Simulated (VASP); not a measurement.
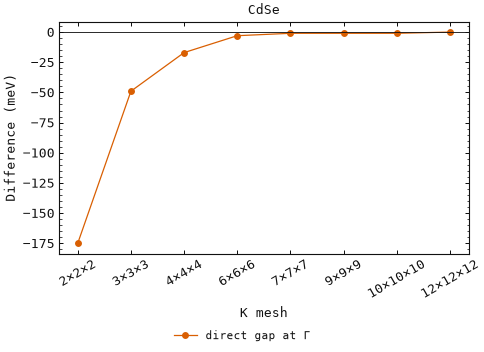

Gaps of zincblende CdSe, space group F-43m, 2 atoms in the primitive cell (cubic a = 6.141 Å) as the k mesh is raised, all else fixed. The plot shows differences from the last run. Method: PBE, VASP PAW PBE potentials, release 64 (Cd, Se), no spin polarisation, no spin-orbit coupling, 500 eV cutoff, Gaussian smearing of 0.02 eV (VASP).

### How well are these gaps converged with the k mesh?

The direct gap at Γ starts −175 meV from the last run and stays within 10 meV of it from 6×6×6 on.

| k mesh | direct gap at Γ (eV) |
| --- | --- |
| 2×2×2 | 0.376 |
| 3×3×3 | 0.502 |
| 4×4×4 | 0.534 |
| 6×6×6 | 0.548 |
| 7×7×7 | 0.550 |
| 9×9×9 | 0.550 |
| 10×10×10 | 0.550 |
| 12×12×12 | 0.551 |

Spin-orbit coupling is left out, which matters for Se. LDA, GGA and most meta-GGA functionals understate gaps. The usual form of CdSe is wurtzite, though both occur.

Cost: 8 timed runs behind this (PBE single point; inputs of 2 atoms) needed 11 s to 1.7 min of wall time each (median 31 s), on one MPI rank of AMD EPYC 7571. Launch command: `mpirun -np 1 vasp_std > vasp.out`. The hosts were shared with other jobs, which can slow a run.
